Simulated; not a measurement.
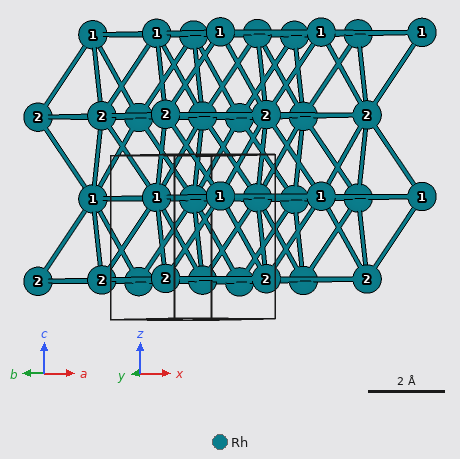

A scan of a crystal of Rh (P6_3/mmc): Rh1 (one in each cell of 2 atoms) is moved over the plane of the Cartesian directions x and z, all else fixed. The picture shows the reference cell. The picture is a ball-and-stick view of the cell of the calculation, repeated 3 × 3 × 2 with one cell outlined, seen nearly along the normal of the scanned plane.

Theory: DFT PBEsol, scalar-relativistic, plane waves, PAW. (plane-wave cutoff 420 eV; k-point mesh 24 × 24 × 14; occupations gaussian; smearing width 0.15 eV; no spin polarisation). Energies (free energies at the smearing named) are counted from the relaxed crystal.

Input
```yaml
crystal:
  lattice:
    - [2.6887360848, 0.0, 0.0]
    - [-1.3443680424, 2.3285137535, 0.0]
    - [0.0, 0.0, 4.3290202437]
  atoms:
    - { symbol: Rh, position: [0.6666666667, 0.3333333333, 0.75] }
    - { symbol: Rh, position: [0.3333333333, 0.6666666667, 0.25] }
basis:
  ecutwfc: 420
kpoints:
  mp_grid: { grid: [24, 24, 14] }
hamiltonian:
  xc: pbesol
scf:
  occupations: { method: gaussian, width: 0.15 }
output:
  forces: true
  stress: true
  eigenvalues: true
  write_density: true
  write_potential: true
  elf: true
  volumetric_format: npy
```

Launched with:
```bash
dft run input.yaml --threads 2 --pin off --max-ram 5120MiB --backend cpu --events-out ev --progress --plain --runs-dir out
```

What energies does the calculation give on a grid with rows −0.30, −0.15, 0.00, 0.15, 0.30 and columns −0.30, −0.15, 0.00, 0.15, 0.30 (displacement along x (Å); displacement along z (Å))?

Rows: displacement along x (Å); columns: displacement along z (Å); values in meV/cell.

|  | −0.30 | −0.15 | 0.00 | 0.15 | 0.30 |
| --- | --- | --- | --- | --- | --- |
| −0.30 | 850 | 349 | 189 | 349 | 850 |
| −0.15 | 639 | 194 | 50 | 194 | 639 |
| 0.00 | 565 | 137 | 0 | 137 | 565 |
| 0.15 | 639 | 194 | 50 | 194 | 639 |
| 0.30 | 850 | 349 | 189 | 349 | 850 |

In pairs of (displacement along x (Å); displacement along z (Å)): the lowest computed point lies at (0.00, 0.00) (0 meV/cell), the highest at (−0.30, −0.30), (−0.30, 0.30), (0.30, 0.30), (0.30, −0.30) (850 meV/cell).  Over the ranges scanned the energy rises more along the second axis, the displacement along z.

Run times: 9 of the runs behind this (PBEsol single point; inputs of 2 atoms) took 7 to 51 s of wall time each (median 31 s), on 2 threads of Arm Neoverse V2. The hosts were shared, so the times are rough. The program was a development build.
